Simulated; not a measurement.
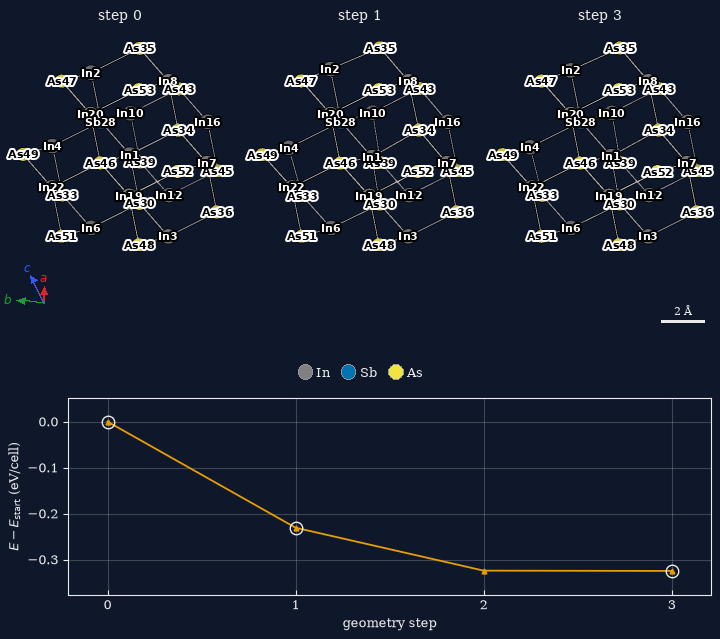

Frames of a relaxation of a defect cell of composition In₂₇SbAs₂₆, marked on the history of the run. Style: ball-and-stick. Shown: the atoms within 5.8 Å of the atom that moves most (axes of the cell of the calculation), from a free direction.

Level of theory: DFT, PBE, plane-wave PAW, default files, scalar-relativistic, frozen cores. Settings: plane-wave cutoff 420 eV; k-point mesh 2 × 2 × 2; occupations fermi dirac; smearing width 0.01 eV; no spin polarisation; potentials kind: paw, frozen_core: stored; atoms relaxed in a fixed cell; force threshold 0.02 eV/Å; at most 50 steps.

Question: Describe the path.

Answer: Over 3 geometry steps the energy falls by 0.325 eV per cell of the calculation. Largest force component: 0.78 eV/Å at the start, 0.0033 eV/Å at the end. The largest moves, 0.13 Å, are those of In1, In2, In4 and In10. In1 goes along [−1 −1 −1]. Largest moves by element: In 0.13 Å, As 0.03 Å. Sb stays in place. The cell doesn't change. Near-neighbour distances that change, for instance: In10–Sb28 2.623 → 2.749 Å, In10–As39 2.623 → 2.608 Å. Bond angles that change, for instance: In1–As30–In3 109.5° → 106.6°, Sb28–In1–As30 109.5° → 107.0°, As30–In1–As34 109.5° → 111.8°. From step 0 to 1: In atoms move most (0.20 Å), energy −0.231 eV per cell of the calculation. From step 1 to 3: In atoms move most (0.07 Å), energy −94.0 meV per cell of the calculation.

Run time: the run behind this (54 atoms in its input) took 2.6 min of wall time on 4 threads of Intel Xeon 6975P-C (Granite Rapids), with a peak memory of 4.7 GiB. Command: `dft run input.yaml --threads 4 --pin off --max-ram 8192MiB --backend cpu --events-out ev --progress --plain --runs-dir out`. The host was shared, so the time is rough. The program was a development build.
